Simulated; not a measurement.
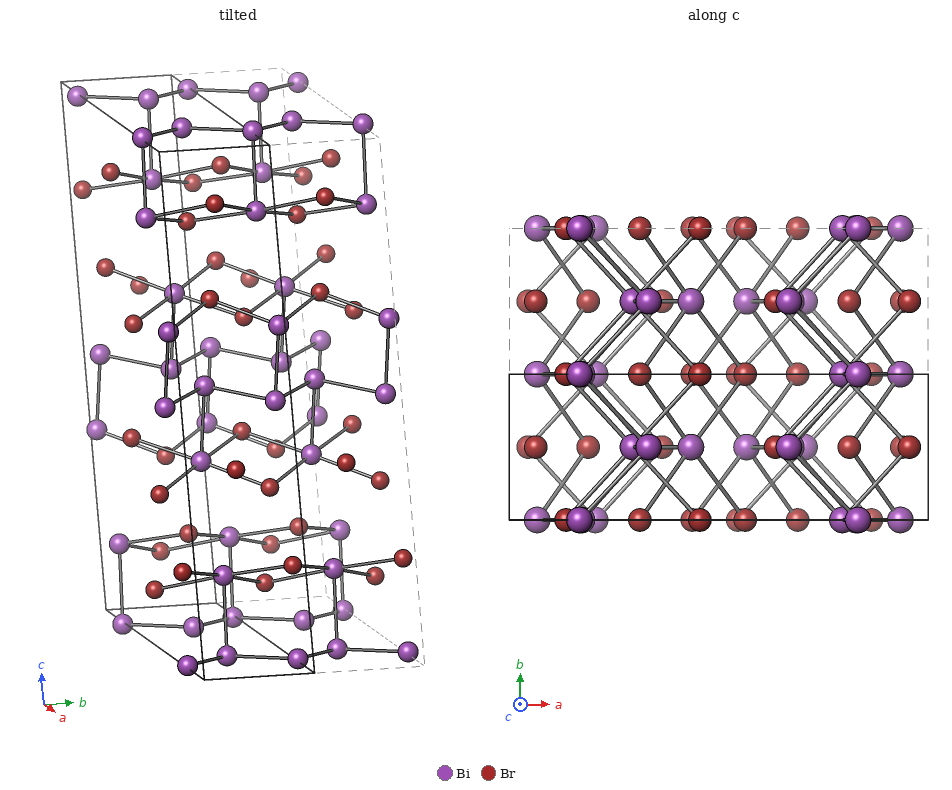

Shown here is a ball-and-stick view of the crystal, taken slightly off an axis and along the c axis. The picture spans 1×2×1 cells, one conventional unit cell being drawn with solid lines. Cell: a = 13.064 Å, b = 4.338 Å, c = 20.061 Å, α = 90.00°, β = 107.42°, γ = 90.00°.

It has the composition BiBr. The atoms follow space group C2/m (No. 12); the Bravais lattice is base-centred monoclinic. Counting shared atoms by their share gives 16 Bi, 16 Br, or 32 atoms. Counting atoms within bonding range gives coordination numbers of Bi 3 to 5 (mean 4.0) and Br 2.

Its origin is a structure as deposited in the Crystallography Open Database. Earlier steps of the study may have refined or changed the cell and positions. It was the input of a calculation with the program.

Timing: the PBE single point behind this (16 atoms in its input) took 6.7 s of wall time on 4 threads of Arm Neoverse V2, with a peak memory of 1.6 GiB. The host was shared with other jobs. The program was a development build.
